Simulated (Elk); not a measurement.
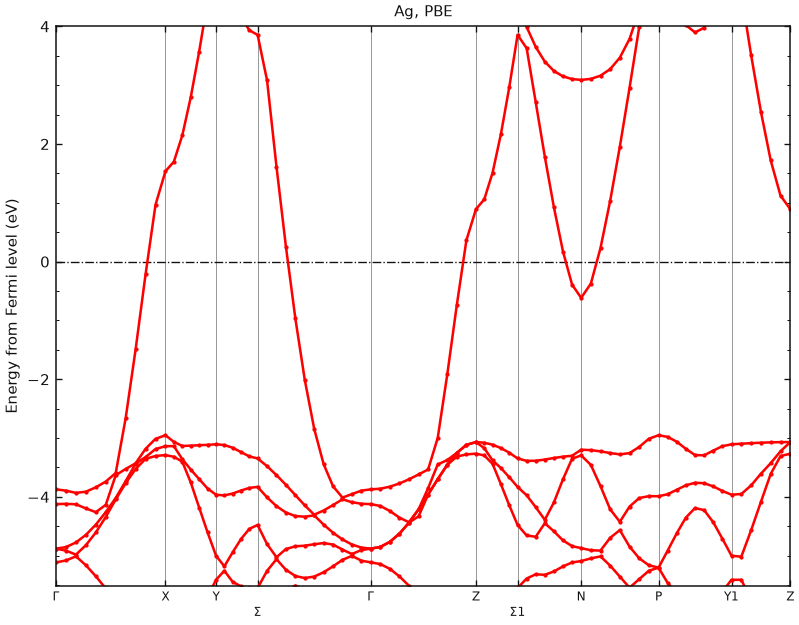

Band structure of Ag, space group I4/mmm (No. 139), 1 atom in the primitive cell, strained along z by 0.04 (a = 2.889 Å, c = 4.249 Å (tetragonal axes)). Method: PBE, all-electron APW+lo, no spin polarisation, no spin-orbit coupling, 9×9×9 k mesh, Fermi-Dirac smearing of 0.05 eV (Elk 11.2.3 (patched build)). Energies are counted from the Fermi level. The path runs straight from each named point to the next.

A metal: 1 band crosses the Fermi level along this path. Bands cross the Fermi level on Γ–X, Σ–Γ, Γ–Z, Σ1–N and N–P, and not on X–Y, Y–Σ, Z–Σ1, P–Y1 and Y1–Z. At Z the nearest levels lie 3.07 eV below and 0.89 eV above the Fermi level.

The k mesh is thin for a metal, so its Fermi level is uncertain. This isn't the form of Ag at room conditions, which is fcc. Bands are joined in order of energy, so crossings between the computed points show as kinks or gaps. In reduced coordinates of the cell that was run, X is (0, 0.5, 0.5), Y is (−0.231, 0.5, 0.269), Σ is (−0.366, 0.366, 0), Z is (0.5, 0.5, 0), Σ1 is (0.366, 0.634, 0), N is (0, 0.5, 0), P is (0.25, 0.75, 0.5) and Y1 is (0.5, 0.769, 0.269).

Run time: the PBE band structure behind this took 33 s of wall time on 2 threads of Arm Neoverse V1. Command: `OMP_NUM_THREADS=2 elk`. The host was shared with other jobs.
